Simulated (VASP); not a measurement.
## Geometry relaxation, with input and output: Ga$_{2}$O$_{3}$ (part 4 of 4)

Continued. System: Ga$_{2}$O$_{3}$ (C2/m, 10 atoms in the cell). Method: Kohn-Sham DFT of a periodic cell, PBEsol, VASP PAW PBE potentials, recommended, no spin polarisation (VASP 6.6.1); cutoff 600 eV, 10×10×6 k-mesh, Gaussian smearing of 0.03 eV. The structure derives from an entry of the Crystallography Open Database.

Geometry of the input (Å; fractional positions):
```
6.1070  -1.5186  0.0000
6.1070  1.5186  0.0000
-1.3860  0.0000  5.6300
Ga 0.0905  0.0905  0.7946
Ga 0.9095  0.9095  0.2054
Ga 0.6587  0.6587  0.3140
Ga 0.3413  0.3413  0.6860
O  0.1645  0.1645  0.1098
O  0.8355  0.8355  0.8902
O  0.1733  0.1733  0.5632
O  0.8267  0.8267  0.4368
O  0.4959  0.4959  0.2566
O  0.5041  0.5041  0.7434
```

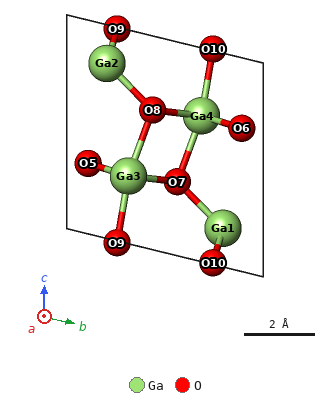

Fig. 1: The geometry at step 7 of the log (ball-and-stick view of the reduced cell, along the a axis; atoms are numbered from 1 in the order of the input).

**Parts of OUTCAR, continued**
```
 k-point    24 :       0.4000    0.3000   -0.0000
  band No.  band energies     occupation
      1     -14.9057      2.00000
      2     -14.4369      2.00000
      3     -13.9543      2.00000
      4     -13.6081      2.00000
      5     -13.4027      2.00000
      6     -13.3853      2.00000
      7      -9.1790      2.00000
      8      -9.1382      2.00000
      9      -9.1051      2.00000
     10      -9.0630      2.00000
     11      -8.9799      2.00000
     12      -8.9603      2.00000
     13      -8.9413      2.00000
     14      -8.9018      2.00000
     15      -8.8788      2.00000
     16      -8.8453      2.00000
     17      -8.7890      2.00000
     18      -8.7685      2.00000
     19      -8.7353      2.00000
     20      -8.6827      2.00000
     21      -8.6605      2.00000
     22      -8.6028      2.00000
     23      -8.5766      2.00000
     24      -8.5024      2.00000
     25      -8.4276      2.00000
     26      -7.8456      2.00000
     27      -3.3219      2.00000
     28      -2.4993      2.00000
     29      -1.2761      2.00000
     30      -0.2487      2.00000
     31       0.2506      2.00000
     32       0.3601      2.00000
     33       0.7129      2.00000
     34       1.1958      2.00000
     35       1.4283      2.00000
     36       1.5067      2.00000
     37       2.1447      2.00000
     38       2.2263      2.00000
     39       2.4636      2.00000
     40       2.7472      2.00000
     41       2.8320      2.00000
     42       2.9188      2.00000
     43       3.1748      2.00000
     44       3.5527      2.00000
     45       7.5787      0.00000
     46       8.9480      0.00000
     47       9.8641      0.00000
     48      10.3071      0.00000
     49      11.6311      0.00000
     50      11.9342      0.00000
     51      12.7306      0.00000
     52      13.3613      0.00000

 [... further k-points ...]

------------------------ aborting loop because EDIFF is reached ----------------------------------------

  FORCE on cell =-STRESS in cart. coord.  units (eV):
  Direction    XX          YY          ZZ          XY          YZ          ZX
  --------------------------------------------------------------------------------------
  -------------------------------------------------------------------------------------
  Total       -0.0474145     -0.0185053     -0.0023485      0.0000000      0.0000000     -0.0201139
  in kB       -0.7188911     -0.2805742     -0.0356075      0.0000000      0.0000000     -0.3049634
  external PRESSURE =      -0.3450242 kB  Pullay stress =       0.0000000 kB

 VOLUME and BASIS-vectors are now :
 -----------------------------------------------------------------------------
  energy-cutoff  :      600.00
  volume of cell :      105.67
      direct lattice vectors                 reciprocal lattice vectors
     6.140438050 -1.524309889  0.009196351     0.081397492 -0.328017291  0.019980075
     6.140438050  1.524309889  0.009196351     0.081397492  0.328017291  0.019980075
    -1.385105737  0.000000000  5.642828304    -0.000265314  0.000000000  0.177150971

 POSITION                                       TOTAL-FORCE (eV/Angst)
 -----------------------------------------------------------------------------------
      0.00977      0.00000      4.48848        -0.006660      0.000000      0.000198
     10.88600      0.00000      1.17274         0.006660      0.000000     -0.000198
      7.65335      0.00000      1.78548         0.006608      0.000000     -0.003258
      3.24243      0.00000      3.87574        -0.006608      0.000000      0.003258
      1.87685      0.00000      0.61995         0.003765      0.000000     -0.002603
      9.01892      0.00000      5.04127        -0.003765      0.000000      0.002603
      1.34821      0.00000      3.17908        -0.004486      0.000000      0.003217
      9.54756      0.00000      2.48214         0.004486      0.000000     -0.003217
      5.73933      0.00000      1.45418        -0.003094      0.000000     -0.004032
      5.15644      0.00000      4.20704         0.003094      0.000000      0.004032
 -----------------------------------------------------------------------------------
    total drift:                               -0.000000      0.000000      0.000000

  FREE ENERGIE OF THE ION-ELECTRON SYSTEM (eV)
  ---------------------------------------------------
  free  energy   TOTEN  =       -63.9076593749 eV

  energy  without entropy=      -63.9076593749  energy(sigma->0) =      -63.90765937

 reached required accuracy - stopping structural energy minimisation
```

**CONTCAR**
```
Ga2O3
   1.00000000000000
     6.1404380498929356   -1.5243098888652313    0.0091963513033471
     6.1404380498929356    1.5243098888652313    0.0091963513033471
    -1.3851057368515567    0.0000000000000000    5.6428283044933112
  Ga              O
     4     6
Direct
     0.0904753735269169    0.0904753735269169    0.7951368453725950
     0.9095246264730830    0.9095246264730830    0.2048631546274051
     0.6586371580245184    0.6586371580245184    0.3142692732939837
     0.3413628419754815    0.3413628419754815    0.6857307267060163
     0.1651575752441642    0.1651575752441642    0.1093266423726181
     0.8348424247558357    0.8348424247558357    0.8906733576273816
     0.1732591667310640    0.1732591667310640    0.5628196193394677
     0.8267408332689361    0.8267408332689361    0.4371803806605322
     0.4962214746299050    0.4962214746299050    0.2560865963588835
     0.5037785253700949    0.5037785253700949    0.7439134036411166

  0.00000000E+00  0.00000000E+00  0.00000000E+00
  0.00000000E+00  0.00000000E+00  0.00000000E+00
  0.00000000E+00  0.00000000E+00  0.00000000E+00
  0.00000000E+00  0.00000000E+00  0.00000000E+00
  0.00000000E+00  0.00000000E+00  0.00000000E+00
  0.00000000E+00  0.00000000E+00  0.00000000E+00
  0.00000000E+00  0.00000000E+00  0.00000000E+00
  0.00000000E+00  0.00000000E+00  0.00000000E+00
  0.00000000E+00  0.00000000E+00  0.00000000E+00
  0.00000000E+00  0.00000000E+00  0.00000000E+00
```

**Trajectory as extended XYZ (Å, eV, eV/Å), 15 frames, from step=0 to step=14**
```
10
Lattice="6.1070 -1.5186 0.0000 6.1070 1.5186 0.0000 -1.3860 0.0000 5.6300" Properties=species:S:1:pos:R:3:forces:R:3 step=0 energy=-63.89588
Ga    0.0041    0.0000    4.4736    0.0563   0.0000   0.0652
Ga   10.8240    0.0000    1.1564   -0.0563   0.0000  -0.0652
Ga    7.6096    0.0000    1.7679   -0.0286   0.0000   0.0388
Ga    3.2184    0.0000    3.8621    0.0286   0.0000  -0.0388
O     1.8570    0.0000    0.6182    0.0936   0.0000  -0.0644
O     8.9710    0.0000    5.0118   -0.0936   0.0000   0.0644
O     1.3361    0.0000    3.1708    0.0060   0.0000  -0.0451
O     9.4919    0.0000    2.4592   -0.0060   0.0000   0.0451
O     5.7013    0.0000    1.4447    0.1085   0.0000   0.0262
O     5.1267    0.0000    4.1853   -0.1085   0.0000  -0.0262
10
Lattice="6.1550 -1.5327 0.0013 6.1550 1.5327 0.0013 -1.3957 0.0000 5.6662" Properties=species:S:1:pos:R:3:forces:R:3 step=1 energy=-63.89735
Ga    0.0078    0.0000    4.5057   -0.1318   0.0000  -0.0430
Ga   10.9065    0.0000    1.1630    0.1318   0.0000   0.0430
Ga    7.6684    0.0000    1.7829    0.0004   0.0000  -0.0446
Ga    3.2459    0.0000    3.8859   -0.0004   0.0000   0.0446
O     1.8763    0.0000    0.6194   -0.0194   0.0000   0.0504
O     9.0380    0.0000    5.0493    0.0194   0.0000  -0.0504
O     1.3476    0.0000    3.1894    0.0272   0.0000   0.0197
O     9.5667    0.0000    2.4793   -0.0272   0.0000  -0.0197
O     5.7517    0.0000    1.4565   -0.1312   0.0000  -0.0563
O     5.1626    0.0000    4.2122    0.1312   0.0000   0.0563
10
Lattice="6.1319 -1.5259 0.0007 6.1319 1.5259 0.0007 -1.3910 0.0000 5.6487" Properties=species:S:1:pos:R:3:forces:R:3 step=2 energy=-63.90714
Ga    0.0060    0.0000    4.4903   -0.0451   0.0000   0.0060
Ga   10.8667    0.0000    1.1598    0.0451   0.0000  -0.0060
Ga    7.6401    0.0000    1.7757   -0.0124   0.0000  -0.0060
Ga    3.2326    0.0000    3.8744    0.0124   0.0000   0.0060
O     1.8670    0.0000    0.6188    0.0340   0.0000  -0.0025
O     9.0057    0.0000    5.0313   -0.0340   0.0000   0.0025
O     1.3420    0.0000    3.1805    0.0168   0.0000  -0.0103
O     9.5307    0.0000    2.4696   -0.0168   0.0000   0.0103
O     5.7274    0.0000    1.4508   -0.0201   0.0000  -0.0177
O     5.1453    0.0000    4.1993    0.0201   0.0000   0.0177
10
Lattice="6.1313 -1.5257 0.0007 6.1313 1.5257 0.0007 -1.3909 0.0000 5.6483" Properties=species:S:1:pos:R:3:forces:R:3 step=3 energy=-63.90714
Ga    0.0059    0.0000    4.4899   -0.0408   0.0000   0.0097
Ga   10.8658    0.0000    1.1597    0.0408   0.0000  -0.0097
Ga    7.6394    0.0000    1.7755   -0.0134   0.0000  -0.0040
Ga    3.2323    0.0000    3.8741    0.0134   0.0000   0.0040
O     1.8668    0.0000    0.6188    0.0351   0.0000  -0.0037
O     9.0049    0.0000    5.0308   -0.0351   0.0000   0.0037
O     1.3419    0.0000    3.1802    0.0167   0.0000  -0.0112
O     9.5298    0.0000    2.4694   -0.0167   0.0000   0.0112
O     5.7268    0.0000    1.4507   -0.0176   0.0000  -0.0169
O     5.1449    0.0000    4.1990    0.0176   0.0000   0.0169
10
Lattice="6.1345 -1.5253 0.0015 6.1345 1.5253 0.0015 -1.3909 0.0000 5.6488" Properties=species:S:1:pos:R:3:forces:R:3 step=4 energy=-63.90735
Ga    0.0048    0.0000    4.4908    0.0221   0.0000   0.0003
Ga   10.8734    0.0000    1.1610   -0.0221   0.0000  -0.0003
Ga    7.6431    0.0000    1.7766    0.0065   0.0000   0.0085
Ga    3.2351    0.0000    3.8752   -0.0065   0.0000  -0.0085
O     1.8693    0.0000    0.6190    0.0155   0.0000  -0.0125
O     9.0088    0.0000    5.0328   -0.0155   0.0000   0.0125
O     1.3438    0.0000    3.1803   -0.0190   0.0000   0.0067
O     9.5344    0.0000    2.4715    0.0190   0.0000  -0.0067
O     5.7292    0.0000    1.4509    0.0172   0.0000  -0.0079
O     5.1490    0.0000    4.2009   -0.0172   0.0000   0.0079
10
Lattice="6.1341 -1.5253 0.0014 6.1341 1.5253 0.0014 -1.3909 0.0000 5.6488" Properties=species:S:1:pos:R:3:forces:R:3 step=5 energy=-63.90735
Ga    0.0049    0.0000    4.4907    0.0127   0.0000   0.0017
Ga   10.8725    0.0000    1.1608   -0.0127   0.0000  -0.0017
Ga    7.6427    0.0000    1.7765    0.0030   0.0000   0.0064
Ga    3.2348    0.0000    3.8751   -0.0030   0.0000  -0.0064
O     1.8691    0.0000    0.6190    0.0181   0.0000  -0.0116
O     9.0084    0.0000    5.0326   -0.0181   0.0000   0.0116
O     1.3436    0.0000    3.1803   -0.0149   0.0000   0.0044
O     9.5339    0.0000    2.4712    0.0149   0.0000  -0.0044
O     5.7289    0.0000    1.4508    0.0126   0.0000  -0.0091
O     5.1485    0.0000    4.2007   -0.0126   0.0000   0.0091
10
Lattice="6.1368 -1.5253 0.0038 6.1368 1.5253 0.0038 -1.3892 0.0000 5.6467" Properties=species:S:1:pos:R:3:forces:R:3 step=6 energy=-63.90750
Ga    0.0065    0.0000    4.4898    0.0053   0.0000  -0.0021
Ga   10.8779    0.0000    1.1646   -0.0053   0.0000   0.0021
Ga    7.6466    0.0000    1.7792    0.0052   0.0000   0.0000
Ga    3.2378    0.0000    3.8752   -0.0052   0.0000   0.0000
O     1.8715    0.0000    0.6190    0.0127   0.0000   0.0019
O     9.0130    0.0000    5.0354   -0.0127   0.0000  -0.0019
O     1.3451    0.0000    3.1800   -0.0029   0.0000  -0.0021
O     9.5394    0.0000    2.4744    0.0029   0.0000   0.0021
O     5.7323    0.0000    1.4521    0.0155   0.0000  -0.0076
O     5.1522    0.0000    4.2023   -0.0155   0.0000   0.0076
10
Lattice="6.1384 -1.5253 0.0052 6.1384 1.5253 0.0052 -1.3883 0.0000 5.6455" Properties=species:S:1:pos:R:3:forces:R:3 step=7 energy=-63.90754
Ga    0.0075    0.0000    4.4892   -0.0008   0.0000  -0.0027
Ga   10.8810    0.0000    1.1668    0.0008   0.0000   0.0027
Ga    7.6489    0.0000    1.7808    0.0053   0.0000  -0.0026
Ga    3.2396    0.0000    3.8752   -0.0053   0.0000   0.0026
O     1.8728    0.0000    0.6190    0.0094   0.0000   0.0092
O     9.0156    0.0000    5.0370   -0.0094   0.0000  -0.0092
O     1.3459    0.0000    3.1799    0.0032   0.0000  -0.0058
O     9.5425    0.0000    2.4761   -0.0032   0.0000   0.0058
O     5.7341    0.0000    1.4528    0.0170   0.0000  -0.0069
O     5.1543    0.0000    4.2032   -0.0170   0.0000   0.0069
10
Lattice="6.1414 -1.5253 0.0080 6.1414 1.5253 0.0080 -1.3864 0.0000 5.6432" Properties=species:S:1:pos:R:3:forces:R:3 step=8 energy=-63.90751
Ga    0.0093    0.0000    4.4881   -0.0124   0.0000  -0.0044
Ga   10.8871    0.0000    1.1711    0.0124   0.0000   0.0044
Ga    7.6534    0.0000    1.7839    0.0059   0.0000  -0.0085
Ga    3.2430    0.0000    3.8753   -0.0059   0.0000   0.0085
O     1.8756    0.0000    0.6191    0.0034   0.0000   0.0241
O     9.0208    0.0000    5.0401   -0.0034   0.0000  -0.0241
O     1.3476    0.0000    3.1795    0.0167   0.0000  -0.0132
O     9.5488    0.0000    2.4797   -0.0167   0.0000   0.0132
O     5.7379    0.0000    1.4541    0.0209   0.0000  -0.0053
O     5.1585    0.0000    4.2051   -0.0209   0.0000   0.0053
10
Lattice="6.1392 -1.5253 0.0060 6.1392 1.5253 0.0060 -1.3878 0.0000 5.6449" Properties=species:S:1:pos:R:3:forces:R:3 step=9 energy=-63.90755
Ga    0.0080    0.0000    4.4889   -0.0070   0.0000   0.0006
Ga   10.8826    0.0000    1.1679    0.0070   0.0000  -0.0006
Ga    7.6501    0.0000    1.7816    0.0038   0.0000  -0.0006
Ga    3.2405    0.0000    3.8752   -0.0038   0.0000   0.0006
O     1.8736    0.0000    0.6190    0.0078   0.0000   0.0133
O     9.0170    0.0000    5.0378   -0.0078   0.0000  -0.0133
O     1.3464    0.0000    3.1798    0.0064   0.0000  -0.0080
O     9.5442    0.0000    2.4771   -0.0064   0.0000   0.0080
O     5.7351    0.0000    1.4531    0.0183   0.0000  -0.0067
O     5.1554    0.0000    4.2037   -0.0183   0.0000   0.0067
10
Lattice="6.1396 -1.5246 0.0082 6.1396 1.5246 0.0082 -1.3858 0.0000 5.6428" Properties=species:S:1:pos:R:3:forces:R:3 step=10 energy=-63.90763
Ga    0.0092    0.0000    4.4878    0.0017   0.0000   0.0055
Ga   10.8842    0.0000    1.1714   -0.0017   0.0000  -0.0055
Ga    7.6513    0.0000    1.7841    0.0105   0.0000   0.0006
Ga    3.2420    0.0000    3.8752   -0.0105   0.0000  -0.0006
O     1.8754    0.0000    0.6198    0.0047   0.0000  -0.0039
O     9.0180    0.0000    5.0394   -0.0047   0.0000   0.0039
O     1.3477    0.0000    3.1789   -0.0019   0.0000  -0.0006
O     9.5457    0.0000    2.4803    0.0019   0.0000   0.0006
O     5.7371    0.0000    1.4540    0.0107   0.0000  -0.0045
O     5.1562    0.0000    4.2053   -0.0107   0.0000   0.0045
10
Lattice="6.1396 -1.5244 0.0088 6.1396 1.5244 0.0088 -1.3853 0.0000 5.6423" Properties=species:S:1:pos:R:3:forces:R:3 step=11 energy=-63.90763
Ga    0.0094    0.0000    4.4876    0.0043   0.0000   0.0065
Ga   10.8845    0.0000    1.1722   -0.0043   0.0000  -0.0065
Ga    7.6516    0.0000    1.7846    0.0114   0.0000   0.0007
Ga    3.2424    0.0000    3.8751   -0.0114   0.0000  -0.0007
O     1.8758    0.0000    0.6200    0.0036   0.0000  -0.0077
O     9.0182    0.0000    5.0398   -0.0036   0.0000   0.0077
O     1.3480    0.0000    3.1787   -0.0041   0.0000   0.0011
O     9.5460    0.0000    2.4810    0.0041   0.0000  -0.0011
O     5.7376    0.0000    1.4542    0.0084   0.0000  -0.0042
O     5.1564    0.0000    4.2056   -0.0084   0.0000   0.0042
10
Lattice="6.1396 -1.5245 0.0084 6.1396 1.5245 0.0084 -1.3856 0.0000 5.6426" Properties=species:S:1:pos:R:3:forces:R:3 step=12 energy=-63.90763
Ga    0.0093    0.0000    4.4877   -0.0003   0.0000   0.0073
Ga   10.8843    0.0000    1.1717    0.0003   0.0000  -0.0073
Ga    7.6514    0.0000    1.7843    0.0120   0.0000   0.0018
Ga    3.2421    0.0000    3.8752   -0.0120   0.0000  -0.0018
O     1.8755    0.0000    0.6199    0.0047   0.0000  -0.0050
O     9.0181    0.0000    5.0396   -0.0047   0.0000   0.0050
O     1.3478    0.0000    3.1789   -0.0031   0.0000  -0.0003
O     9.5458    0.0000    2.4806    0.0031   0.0000   0.0003
O     5.7373    0.0000    1.4540    0.0097   0.0000  -0.0043
O     5.1563    0.0000    4.2054   -0.0097   0.0000   0.0043
10
Lattice="6.1396 -1.5244 0.0086 6.1396 1.5244 0.0086 -1.3855 0.0000 5.6424" Properties=species:S:1:pos:R:3:forces:R:3 step=13 energy=-63.90763
Ga    0.0094    0.0000    4.4877    0.0040   0.0000   0.0059
Ga   10.8844    0.0000    1.1720   -0.0040   0.0000  -0.0059
Ga    7.6515    0.0000    1.7845    0.0111   0.0000   0.0006
Ga    3.2422    0.0000    3.8752   -0.0111   0.0000  -0.0006
O     1.8756    0.0000    0.6199    0.0034   0.0000  -0.0066
O     9.0181    0.0000    5.0397   -0.0034   0.0000   0.0066
O     1.3479    0.0000    3.1788   -0.0036   0.0000   0.0009
O     9.5459    0.0000    2.4808    0.0036   0.0000  -0.0009
O     5.7374    0.0000    1.4541    0.0086   0.0000  -0.0038
O     5.1563    0.0000    4.2055   -0.0086   0.0000   0.0038
10
Lattice="6.1404 -1.5243 0.0092 6.1404 1.5243 0.0092 -1.3851 0.0000 5.6428" Properties=species:S:1:pos:R:3:forces:R:3 step=14 energy=-63.90766
Ga    0.0098    0.0000    4.4885   -0.0067   0.0000   0.0002
Ga   10.8860    0.0000    1.1727    0.0067   0.0000  -0.0002
Ga    7.6533    0.0000    1.7855    0.0066   0.0000  -0.0033
Ga    3.2424    0.0000    3.8757   -0.0066   0.0000   0.0033
O     1.8769    0.0000    0.6199    0.0038   0.0000  -0.0026
O     9.0189    0.0000    5.0413   -0.0038   0.0000   0.0026
O     1.3482    0.0000    3.1791   -0.0045   0.0000   0.0032
O     9.5476    0.0000    2.4821    0.0045   0.0000  -0.0032
O     5.7393    0.0000    1.4542   -0.0031   0.0000  -0.0040
O     5.1564    0.0000    4.2070    0.0031   0.0000   0.0040
```

**Summary**

```tsv
quantity	value
outcome	converged
space group (tolerance 0.01 Å)	C2/m (12)
electrons treated	88
free energy	−63.9077 eV
Fermi energy	3.853 eV
gap on the k-point mesh	2.22 eV
pressure	−0.03 GPa
final volume	105.67 Å³
largest force (length of the vector) at the end	0.007 eV/Å
final cell	a = 6.327 Å, b = 6.327 Å, c = 5.810 Å, α = 103.29°, β = 103.29°, γ = 27.88°
hardware	8 threads of Intel Xeon (Sapphire Rapids), 256 GiB of memory available, shared host
wall time	25 min (CPU time 3.3 h)
peak memory	0.99 GiB
```
